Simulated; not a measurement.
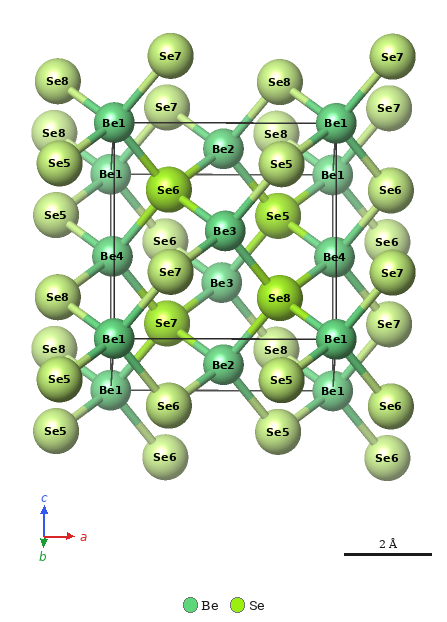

Fig. 1: The input geometry of the first run (ball-and-stick view of the cell of the calculation, seen at an oblique angle; neighbours outside the cell are drawn fainter; atoms are numbered from 1 in the order of the input). Near neighbours in the crystal (not all of them lie inside the picture): Be has 4 Se at 2.22 Å; Se has 4 Be at 2.22 Å.

**What a change does: geometry relaxation on BeSe**

System: BeSe (8 atoms in the cell).
Method of the first run: DFT, PBEsol, plane waves, PAW, no spin polarisation.

The structure derives from a Materials Project entry. Text and figures count atoms from 1; the logs count them from 0 in places.

Input file, the first run:
```yaml
crystal:
  lattice:
    - [5.128994946, 0.0, 0.0]
    - [0.0, -5.128994946, 0.0]
    - [0.0, 0.0, -5.128994946]
  atoms:
    - { symbol: Be, position: [0.0, 0.0, 0.0] }
    - { symbol: Be, position: [0.5, 0.5, 0.0] }
    - { symbol: Be, position: [0.5, 0.0, 0.5] }
    - { symbol: Be, position: [0.0, 0.5, 0.5] }
    - { symbol: Se, position: [0.75, 0.75, 0.75] }
    - { symbol: Se, position: [0.25, 0.25, 0.75] }
    - { symbol: Se, position: [0.25, 0.75, 0.25] }
    - { symbol: Se, position: [0.75, 0.25, 0.25] }
basis:
  ecutwfc: 420
kpoints:
  mp_grid: { grid: [6, 6, 6], shift: [0.5, 0.5, 0.5] }
hamiltonian:
  xc: pbesol
scf:
  occupations: { method: gaussian, width: 0.02 }
  convergence: { dr2_threshold: 1.0e-11 }
output:
  forces: true
  eigenvalues: true
  stress: true
relax:
  adjacent_minimum: "off"
  f_tol: 0.015
  max_steps: 60
  cell: { stress_tol: 0.15 }
```

Launched with:
```bash
dft run input.yaml --threads 1 --pin off --max-ram 2560MiB --backend cpu --events-out ev --progress --plain --runs-dir out
```

Hardware: 1 thread of Intel Xeon (Granite Rapids), 192 GiB of memory available, shared host.

Output, shortened to warnings, some set-up lines, iterations and results (the first run):
```
Basis set: ecut = 420 eV, 2601 PW (Γ), exchange–correlation on 72×72×72 points (8 copies of the dense FFT grid, shifted against one another)
Symmetry: 96 space group operations
k-points: 10 of 216 (time reversal used)
Initial density: superposition of atomic densities (neutral atoms: chi_scale 0, normalization atom), corrected by the library's trained network
[...]
SCF iter   1: F=—  HF=-22064.651443 eV  |F-HF|=—  |Δ(HF+E_count)|=         —  Δρ=2.03e-3  dr2=7.94e-3  ethr=1.77e-3  ⟨swp⟩=11.1  Hψ=2009  notcnv=0  defer=1
SCF iter   2: F=—  HF=-22064.649512 eV  |F-HF|=—  |Δ(HF+E_count)|=   1.93e-3  Δρ=1.17e-3  dr2=2.69e-3  ethr=1.10e-5  ⟨swp⟩=3.0  Hψ=923  notcnv=0  defer=27
SCF iter   3: F=—  HF=-22064.649210 eV  |F-HF|=—  |Δ(HF+E_count)|=   3.02e-4  Δρ=3.55e-4  dr2=2.90e-4  ethr=3.73e-6  ⟨swp⟩=1.9  Hψ=553  notcnv=0  defer=27
SCF iter   4: F=—  HF=-22064.649236 eV  |F-HF|=—  |Δ(HF+E_count)|=   2.62e-5  Δρ=7.30e-5  dr2=5.22e-6  ethr=4.02e-7  ⟨swp⟩=2.0  Hψ=569  notcnv=0  defer=27
SCF iter   5: F=—  HF=-22064.649119 eV  |F-HF|=—  |Δ(HF+E_count)|=   1.17e-4  Δρ=1.69e-5  dr2=3.30e-7  ethr=7.25e-9  ⟨swp⟩=2.0  Hψ=765  notcnv=0  defer=27
[... 9 lines ...]
SCF iter   4: F=—  HF=-22064.649119 eV  |F-HF|=—  |Δ(HF+E_count)|=  1.46e-11  Δρ=1.63e-7  dr2=3.47e-11  ethr=1.00e-12  ⟨swp⟩=1.0  Hψ=440  notcnv=0
SCF iter   5: F=—  HF=-22064.649119 eV  |F-HF|=—  |Δ(HF+E_count)|=  7.28e-12  Δρ=9.99e-8  dr2=1.26e-11  ethr=1.00e-12  ⟨swp⟩=1.0  Hψ=440  notcnv=0
SCF iter   6: F=-22064.649119 eV  HF=-22064.649119 eV  |F-HF|=7.28e-12  |Δ(HF+E_count)|=  7.28e-12  Δρ=4.59e-8  dr2=2.70e-12  ethr=1.00e-12  ⟨swp⟩=4.0  Hψ=1546  notcnv=0
SCF 2 converged in 6 iterations: F = -22064.649119 eV  dr2 = 2.70e-12
relax step   2: F+E_penalty+E_count = -22064.64911940 eV  Δ(F+E_penalty+E_count) = +0.000e0 eV  max|allowed force component| = 8.972e-17 eV/Å  Δτ_max = 0.0000 Å  P = -0.008 …
basis re-selected at this cell: Δ(F+E_penalty+E_count) = +0.000e0 eV, ΔP = -0.000 GPa vs the last step (what re-selecting the basis moved, of the pressure what is left beyond the Pulay correction that the steps carried, after the strain that the cell walked since its last selection, with what the …
SCF converged after 6 iterations
Free energy (F): -22064.649119 eV
Harris-Foulkes:  -22064.649119 eV  (|F-HF|=7.28e-12)
Internal energy: -22064.649119 eV  (E = F + TS)
E sigma→0 (E₀):  -22064.649119 eV
Fermi energy:    8.342757 eV
--- Per-component energies (eV) ---
  E_band       = -1535.529199
  E_kinetic    = 557.667413
  E_local      = -10066.115954  (includes V_loc(G=0)·N_el)
  E_nonlocal   = -2355.579937
  E_hartree    = 4967.828358
  E_xc         = -492.696193
  E_vxc        = -477.086533  (∫ρ·V_xc dr)
  E_paw        = -7698.202428  (= ΣΔE_a)
  E_vpaw       = 869.931272  (= ΣTr[D̂ρ^β])
  E_aug_tail   = -0.002249  (compensation charges beyond the density's cutoff)
  E_ewald      = -6981.620055
  E_core_change = 4.071927  (= ΣΔE_core)
  E_smearing   = -0.000000  (= −TS)
  E_closure    = 0.000000  (closes the sum)
  Σ components = -22064.649119   (vs F -22064.649119, Δ=0.00e0)
--- Forces (eV/Å), atoms counted from 1 ---
  atom   1  Be     0.00000000     0.00000000     0.00000000
  atom   2  Be     0.00000000     0.00000000    -0.00000000
  atom   3  Be     0.00000000     0.00000000     0.00000000
  atom   4  Be     0.00000000     0.00000000    -0.00000000
  atom   5  Se    -0.00000000    -0.00000000     0.00000000
  atom   6  Se    -0.00000000    -0.00000000     0.00000000
  atom   7  Se    -0.00000000    -0.00000000    -0.00000000
  atom   8  Se    -0.00000000    -0.00000000    -0.00000000
  max |Σ_I F_I| component: 5.22e-16 eV/Å
--- Stress (GPa, compression-positive) ---
       -0.007575      -0.000000      -0.000000
        0.000000      -0.007575       0.000000
       -0.000000      -0.000000      -0.007575
  P = ⅓ Tr σ = -0.0076 GPa (-0.076 kbar)
--- Relaxed structure (1 steps of the walk, 1 accepted, 1 SCFs on fresh bases) ---
  F+E_penalty+E_count = -22064.64911940 eV   max|allowed force component| = 8.972e-17 eV/Å   (the final SCF, on the basis selected at the relaxed cell)
  cell:  # Å, volume = 134.9264 Å³
    - [5.128994946, 0.0, 0.0]
    - [0.0, -5.128994946, 0.0]
    - [0.0, 0.0, -5.128994946]
  atoms:
[...]
```

For the second run the input was changed thus:
```diff
-  mp_grid: { grid: [6, 6, 6], shift: [0.5, 0.5, 0.5] }
+  mp_grid: { grid: [6, 6, 6] }
-  convergence: { dr2_threshold: 1.0e-11 }
```

Predict how the results change.

The energy doesn't change within 0.01 meV per atom. The gap on the mesh goes from 2.88 to 2.47 eV. The SCF takes 10 iterations over all geometry steps against 15. The irreducible k-points go from 10 to 20. On the same kind of shared host the second run took about 1.5 times as long.

Output, shortened to warnings, some set-up lines, iterations and results (the second run):
```
Basis set: ecut = 420 eV, 2601 PW (Γ), exchange–correlation on 72×72×72 points (8 copies of the dense FFT grid, shifted against one another)
Symmetry: 96 space group operations
k-points: 20 of 216 (time reversal used)
Initial density: superposition of atomic densities (neutral atoms: chi_scale 0, normalization atom), corrected by the library's trained network
[...]
SCF iter   1: F=—  HF=-22064.651531 eV  |F-HF|=—  |Δ(HF+E_count)|=         —  Δρ=2.13e-3  dr2=8.73e-3  ethr=1.77e-3  ⟨swp⟩=8.9  Hψ=3831  notcnv=0
SCF iter   2: F=—  HF=-22064.649489 eV  |F-HF|=—  |Δ(HF+E_count)|=   2.04e-3  Δρ=1.13e-3  dr2=2.58e-3  ethr=1.21e-5  ⟨swp⟩=3.0  Hψ=1824  notcnv=0  defer=32
SCF iter   3: F=—  HF=-22064.649208 eV  |F-HF|=—  |Δ(HF+E_count)|=   2.81e-4  Δρ=3.68e-4  dr2=2.80e-4  ethr=3.59e-6  ⟨swp⟩=2.4  Hψ=1106  notcnv=0  defer=32
SCF iter   4: F=—  HF=-22064.649249 eV  |F-HF|=—  |Δ(HF+E_count)|=   4.05e-5  Δρ=8.45e-5  dr2=1.15e-5  ethr=3.89e-7  ⟨swp⟩=2.0  Hψ=1517  notcnv=0  defer=32
SCF iter   5: F=—  HF=-22064.649113 eV  |F-HF|=—  |Δ(HF+E_count)|=   1.36e-4  Δρ=4.19e-5  dr2=1.87e-6  ethr=1.59e-8  ⟨swp⟩=2.0  Hψ=1535  notcnv=0  defer=32
SCF iter   6: F=-22064.649116 eV  HF=-22064.649116 eV  |F-HF|=4.65e-8  |Δ(HF+E_count)|=   3.23e-6  Δρ=5.41e-6  dr2=2.81e-8  ethr=1.39e-10  ⟨swp⟩=7.0  Hψ=3694  notcnv=0
SCF 1 converged in 6 iterations: F = -22064.649116 eV  dr2 = 2.81e-8
relax step   1: F+E_penalty+E_count = -22064.64911592 eV  Δ(F+E_penalty+E_count) = +0.000e0 eV  max|allowed force component| = 8.518e-17 eV/Å  Δτ_max = 0.0000 Å  P = -0.008 …
SCF iter   1: F=—  HF=-22064.649240 eV  |F-HF|=—  |Δ(HF+E_count)|=         —  Δρ=5.40e-6  dr2=2.68e-8  ethr=3.82e-7  ⟨swp⟩=2.7  Hψ=5589  notcnv=0
SCF iter   2: F=—  HF=-22064.649116 eV  |F-HF|=—  |Δ(HF+E_count)|=   1.24e-4  Δρ=3.41e-6  dr2=1.32e-8  ethr=3.72e-11  ⟨swp⟩=2.8  Hψ=1830  notcnv=0
SCF iter   3: F=—  HF=-22064.649116 eV  |F-HF|=—  |Δ(HF+E_count)|=   2.13e-8  Δρ=1.37e-6  dr2=2.53e-9  ethr=1.84e-11  ⟨swp⟩=2.0  Hψ=1168  notcnv=0
SCF iter   4: F=-22064.649116 eV  HF=-22064.649116 eV  |F-HF|=1.49e-10  |Δ(HF+E_count)|=   5.77e-9  Δρ=4.12e-7  dr2=2.79e-10  ethr=1.00e-12  ⟨swp⟩=2.4  Hψ=3277  notcnv=0
SCF 2 converged in 4 iterations: F = -22064.649116 eV  dr2 = 2.79e-10
relax step   2: F+E_penalty+E_count = -22064.64911593 eV  Δ(F+E_penalty+E_count) = -1.098e-8 eV  max|allowed force component| = 8.777e-17 eV/Å  Δτ_max = 0.0000 Å  P = -0.007 …
basis re-selected at this cell: Δ(F+E_penalty+E_count) = -1.098e-8 eV, ΔP = +0.000 GPa vs the last step (what re-selecting the basis moved, of the pressure what is left beyond the Pulay correction that the steps carried, after the strain that the cell walked since its last selection, with what the …
SCF converged after 4 iterations
Free energy (F): -22064.649116 eV
Harris-Foulkes:  -22064.649116 eV  (|F-HF|=1.49e-10)
Internal energy: -22064.649116 eV  (E = F + TS)
E sigma→0 (E₀):  -22064.649116 eV
Fermi energy:    8.240446 eV
--- Per-component energies (eV) ---
  E_band       = -1535.528727
  E_kinetic    = 557.667701
  E_local      = -10066.116240  (includes V_loc(G=0)·N_el)
  E_nonlocal   = -2355.580700
  E_hartree    = 4967.828582
  E_xc         = -492.696272
  E_vxc        = -477.086635  (∫ρ·V_xc dr)
  E_paw        = -7698.201811  (= ΣΔE_a)
  E_vpaw       = 869.932351  (= ΣTr[D̂ρ^β])
  E_aug_tail   = -0.002249  (compensation charges beyond the density's cutoff)
  E_ewald      = -6981.620055
  E_core_change = 4.071927  (= ΣΔE_core)
  E_smearing   = -0.000000  (= −TS)
  E_closure    = -0.000000  (closes the sum)
  Σ components = -22064.649116   (vs F -22064.649116, Δ=0.00e0)
--- Forces (eV/Å), atoms counted from 1 ---
  atom   1  Be     0.00000000    -0.00000000    -0.00000000
  atom   2  Be     0.00000000     0.00000000    -0.00000000
  atom   3  Be     0.00000000    -0.00000000     0.00000000
  atom   4  Be     0.00000000     0.00000000    -0.00000000
  atom   5  Se    -0.00000000    -0.00000000    -0.00000000
  atom   6  Se    -0.00000000    -0.00000000     0.00000000
  atom   7  Se    -0.00000000    -0.00000000     0.00000000
  atom   8  Se    -0.00000000    -0.00000000     0.00000000
  max |Σ_I F_I| component: 4.54e-16 eV/Å
--- Stress (GPa, compression-positive) ---
       -0.007491      -0.000000       0.000000
        0.000000      -0.007491      -0.000000
        0.000000      -0.000000      -0.007491
  P = ⅓ Tr σ = -0.0075 GPa (-0.075 kbar)
--- Relaxed structure (1 steps of the walk, 1 accepted, 1 SCFs on fresh bases) ---
  F+E_penalty+E_count = -22064.64911593 eV   max|allowed force component| = 8.777e-17 eV/Å   (the final SCF, on the basis selected at the relaxed cell)
  cell:  # Å, volume = 134.9264 Å³
    - [5.128994946, 0.0, 0.0]
    - [0.0, -5.128994946, 0.0]
    - [0.0, 0.0, -5.128994946]
  atoms:
[...]
```

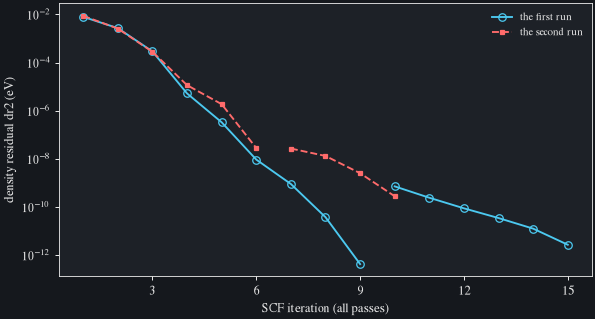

Fig. 2: Convergence of the two runs: density residual dr2 against the SCF iteration. A break in a curve parts two SCF passes. The first run takes 15 iterations in all, and the second run takes 10.

The two runs side by side:

```csv
quantity,the first run,the second run
outcome,converged,converged
free energy per atom (eV),−2758.0811,−2758.0811
gap on the mesh (eV),2.88,2.47
pressure (GPa),−0.01,−0.01
largest force (eV/Å),0.000,0.000
SCF iterations,15,10
irreducible k-points,10,20
wall time (shared host),6.5 s,9.9 s
```
